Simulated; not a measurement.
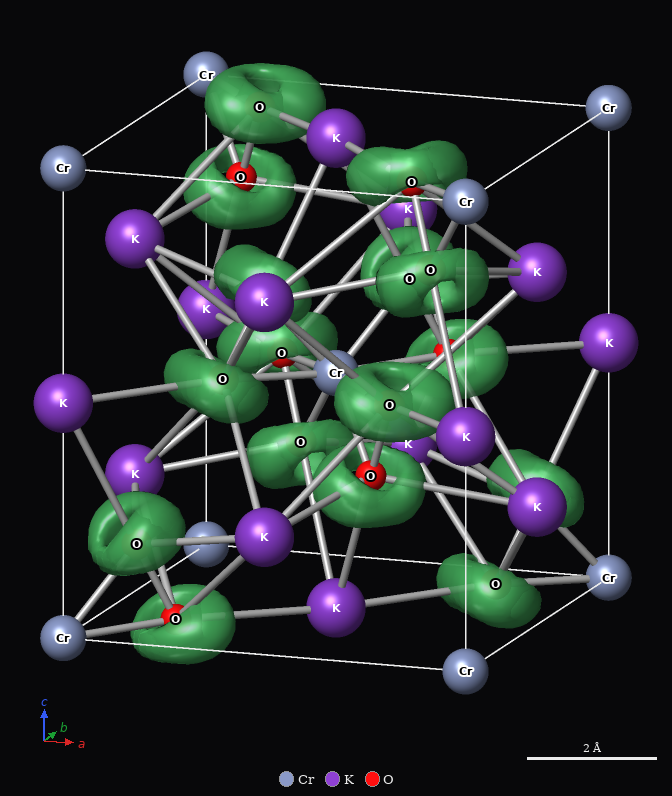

Figure 1: K3CrO8. Isosurface of the electron localisation function at 0.8 (green), seen slightly off an axis. Only the valence region is drawn (cores and ρ < 0.01 e/Å³ removed). Sticks mark near contacts.

Space group I-42m; not relaxed (largest force 1.0 eV/Å); computed pressure about −5 GPa in this cell; computed without spin polarisation.

All numbers below come from DFT, PAW plane waves, LDA.

Q: Where are the electrons localised?

A: The surface consists of 16 regions wrapped around O (the valence shell of each), counted in one cell of 24 atoms. Regions shared between cells count once.

Values along the shortest contacts:
O–O (1.44 Å): the ELF peaks at about 0.70 between the atoms. Cr–O (1.87 Å): the ELF peaks at about 0.80 in the valence shell of O, 0.6 Å from its nucleus, and is about 0.25 at the midpoint: no shared electron pair shows on this line.

Timing: the run behind this (12 atoms in its input) took 2.7 min on one thread of Arm Neoverse V2. The command was `dft run input.yaml --threads 1 --pin off --max-ram 2560MiB --backend cpu --events-out ev --progress --plain --runs-dir out`. The host was shared, and the program was a development build.
